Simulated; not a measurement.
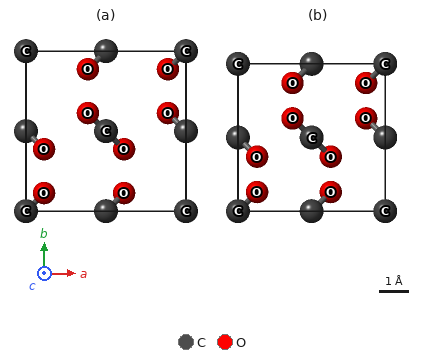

The structure of a crystal of CO2 (set up in Pa-3) before (left) and after (right) a relaxation, at one scale.

The picture is a ball-and-stick view of the cell of the calculation, seen along the c axis.

The start goes back to a measured structure.

These are results of DFT, PAW plane waves, r2SCAN, not measurements. Set-up: plane-wave cutoff 500 eV; k-point mesh 5 × 5 × 5; occupations cold; smearing width 0.1501 eV; no spin polarisation; cell and atoms relaxed; at most 80 steps.

> What changed between the two?

The largest moves relative to the cell, 0.15 Å, are those of O atoms. C stays in place. The drawn cell changes as follows: a = b = c 5.587 → 5.143 Å (−8.0 %); the volume changes by −22.0 %. Some distances before and after: C–O 1.094 → 1.157 Å. The space group stays Pa-3 (No. 205). After 4 accepted moves (5 points after the start) the energy has fallen by 153 meV per atom. With the target pressure of 5 GPa, the enthalpy E + pV changes by −253 meV per atom. Largest force component: 5.3 eV/Å at the start, 0.0041 eV/Å at the end. The pressure goes from 24.08 to 5.02 GPa. The SCF was repeated once at an unchanged geometry on a basis and grid sized afresh for the cell, which shifted the energy by 2.3 meV per atom at most. Cost: 56 s on 2 threads of Intel(R) Xeon(R) 6975P-C (Granite Rapids), with other jobs on the host, peak memory 0.92 GiB.
